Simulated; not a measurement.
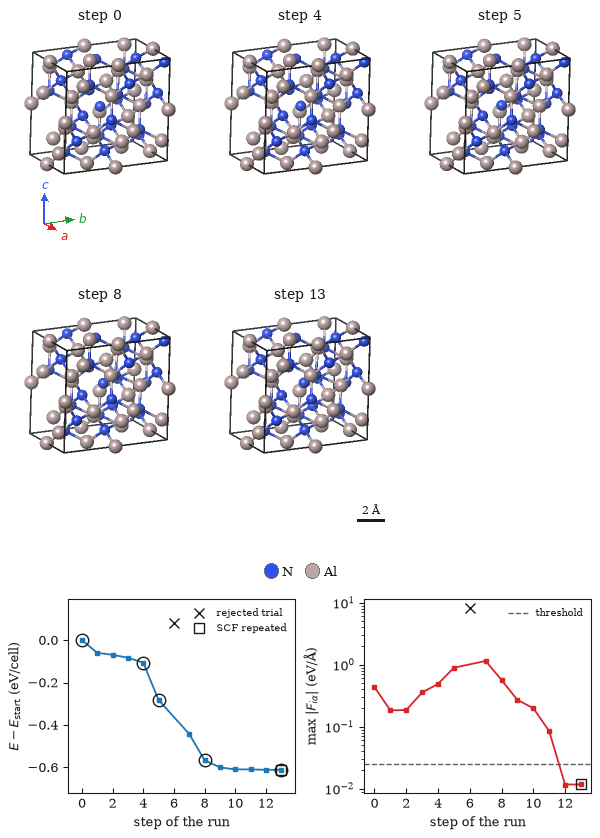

Frames of a relaxation of a defect cell of composition Al23N25, marked on the history of the run. Style: ball-and-stick. Shown: the cell of the calculation (origin shifted), slightly off an axis.

Case: N on a Al site (b), charge +0, atoms relaxed at the host's cell.

Method: DFT PBE, scalar-relativistic, plane waves, PAW. (plane-wave cutoff 420 eV; k-point mesh 2 × 2 × 2; occupations gaussian; smearing width 0.01 eV; mesh shifted by (0.5, 0.5, 0.5); no spin polarisation; atoms relaxed in a fixed cell; force threshold 0.025 eV/Å; at most 45 steps)

**Describe the path.**

The energy falls by 0.612 eV per cell of the calculation in 11 accepted moves (13 points after the start). The largest force component goes from 0.44 to 0.012 eV/Å. The line search rejected the trial step at point 6 of the run, counted from 0. 1 step only repeated the SCF at the same geometry. The atom that moves furthest is an N atom (0.43 Å along [1 1 1]). By element the largest moves are N 0.43 Å, Al 0.13 Å. The lattice vectors keep their values. Among the contacts that change: N–N 1.915 → 1.282 Å, N–N 1.902 → 2.246 Å, Al–N 1.902 → 2.091 Å, Al–N 1.902 → 1.838 Å. New near contacts form: N–N (1.91 → 1.28 Å). Bond angles that change, for instance: Al–N–Al 110.7° → 118.2°, N–Al–N 108.2° → 115.6°, Al–N–Al 108.2° → 114.4°. From step 0 to 4: an N atom moves most (0.08 Å), energy −0.106 eV per cell of the calculation. From step 4 to 5: an N atom moves most (0.13 Å), energy −0.177 eV per cell of the calculation. From step 5 to 8: an N atom moves most (0.19 Å), energy −0.284 eV per cell of the calculation. From step 8 to 13: an N atom moves most (0.08 Å), energy −45.1 meV per cell of the calculation.

```json
{"step": "0", "E − E(0), meV/atom": "0.00", "largest force component, eV/Å": "0.4356", "note": ""}
{"step": "1", "E − E(0), meV/atom": "-1.25", "largest force component, eV/Å": "0.1834", "note": ""}
{"step": "2", "E − E(0), meV/atom": "-1.44", "largest force component, eV/Å": "0.1858", "note": ""}
{"step": "3", "E − E(0), meV/atom": "-1.73", "largest force component, eV/Å": "0.3563", "note": ""}
{"step": "4", "E − E(0), meV/atom": "-2.21", "largest force component, eV/Å": "0.4897", "note": ""}
{"step": "5", "E − E(0), meV/atom": "-5.89", "largest force component, eV/Å": "0.8934", "note": ""}
{"step": "6", "E − E(0), meV/atom": "1.71", "largest force component, eV/Å": "8.1981", "note": "rejected"}
{"step": "7", "E − E(0), meV/atom": "-9.22", "largest force component, eV/Å": "1.1495", "note": ""}
{"step": "8", "E − E(0), meV/atom": "-11.81", "largest force component, eV/Å": "0.5674", "note": ""}
{"step": "9", "E − E(0), meV/atom": "-12.51", "largest force component, eV/Å": "0.2707", "note": ""}
{"step": "10", "E − E(0), meV/atom": "-12.70", "largest force component, eV/Å": "0.1991", "note": ""}
{"step": "11", "E − E(0), meV/atom": "-12.71", "largest force component, eV/Å": "0.0851", "note": ""}
{"step": "12", "E − E(0), meV/atom": "-12.75", "largest force component, eV/Å": "0.0117", "note": ""}
{"step": "13", "E − E(0), meV/atom": "-12.75", "largest force component, eV/Å": "0.0117", "note": "same geometry, SCF repeated"}
```

Limits of the set-up: the periodic images lie only 8.0 Å apart, so the values are limited by the cell's size.

Cost: a run of the PBE relaxation behind this (48 atoms in its input) needed 1.9 min of wall time on 4 threads of Arm Neoverse V1, with a peak memory of 1 GiB. Command: `dft run input.yaml --threads 4 --pin off --max-ram 6144MiB --backend cpu --events-out ev --progress --plain --runs-dir out`. The machine was shared, so the time is rough. The program was a development build.
